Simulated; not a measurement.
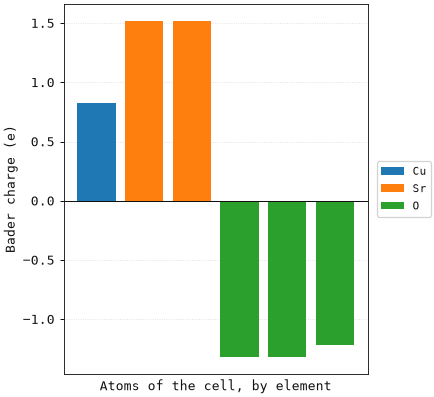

Bader charges of the atoms (positive: electrons lost).

System: Sr$_{2}$CuO$_{3}$, space group Immm (No. 71), 6 atoms in the cell, Sr2CuO3 type.

DFT PBE, scalar-relativistic, plane waves, PAW, spin-polarised, 12×12×12 k mesh, 420 eV cutoff, Gaussian smearing of 0.05 eV.

Which way does charge flow, and how much?

Answer. The Bader charges are Sr +1.52 e, Cu +0.83 e and O from −1.32 to −1.22 e. Summed over the cell, Sr gives up most (3.0 e) and O takes most (3.9 e).

Timing: the run behind this (6 atoms in its input, 3 SCF iterations) needed 2.7 min (wall time) on 4 threads of Arm Neoverse V1, with a peak memory of 3.7 GiB. The host was shared, and the program was a development build.
